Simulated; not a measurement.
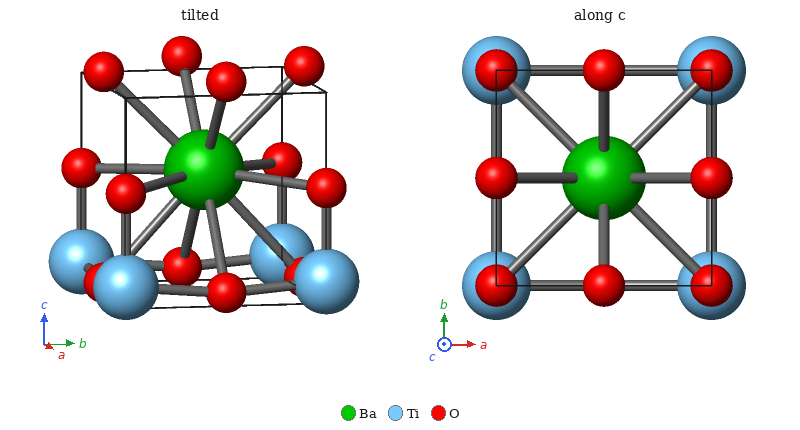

Ball-and-stick drawing of the structure, looking slightly off an axis and along the c axis. One conventional unit cell is framed, with atoms on its boundary repeated.

BaTiO₃, space group P4mm (No. 99), a = 3.972 Å, b = 3.972 Å, c = 4.113 Å, α = 90.00°, β = 90.00°, γ = 90.00°. Provenance: a structure listed in the Materials Project. Earlier steps of the study may have refined or changed the cell and positions. It was the input of a calculation with the program.

This one geometry was computed with an electronic-structure code (DFT, plane waves, PAW) at five levels of theory: PBE0, PBE, HSE06, PBE with spin-orbit coupling and r2SCAN. It was relaxed beforehand with r2SCAN.

Which level gives the highest pressure at this volume, and what does that say about its equilibrium volume?

Highest: PBE (3.2 GPa) and PBE with spin-orbit coupling (3.2 GPa), which points to the largest equilibrium volume. Lowest, with the smallest volume: PBE0 (-2.2 GPa) and HSE06 (-2.1 GPa). Levels within 0.5 GPa of each other can't be told apart.

How does the band gap change with the level of theory?

PBE with spin-orbit coupling: a gap of 1.87 eV, indirect; PBE: a gap of 1.87 eV, indirect; r2SCAN: a gap of 2.23 eV, indirect; HSE06: a gap of 3.31 eV, indirect; PBE0: a gap of 4.06 eV, indirect.

Collect the results in a table.

| level | cutoff (eV) | k-mesh of the run's cell | gap (eV) | pressure (GPa) |
| --- | --- | --- | --- | --- |
| PBE0 | 420 | 4×4×4 | 4.06 | -2.2 |
| PBE | 420 | 6×6×6 | 1.87 | 3.2 |
| HSE06 | 420 | 4×4×4 | 3.31 | -2.1 |
| PBE with spin-orbit coupling | 420 | 6×6×6 | 1.87 | 3.2 |
| r2SCAN | 500 | 6×6×6 | 2.23 | 0.0 |

Gaps are taken on the k-mesh, the band path or extra points of each run.

Time and hardware: 5 timed runs behind this (inputs of 5 atoms) took 5.5 to 93 s of wall time each (median 23 s), on 4 threads of AMD EPYC (Zen 3). Among them: PBE band structure, 5.5 s; r2SCAN single point, 8.2 s; PBE0 single point, 80 s; HSE06 single point, 93 s. Launch command: `dft run input.yaml --threads 4 --pin off --max-ram 6451MiB --backend cpu --events-out ev --progress --plain --runs-dir out`. This isn't a like-for-like benchmark. The hosts were shared with other jobs. The program was a development build.
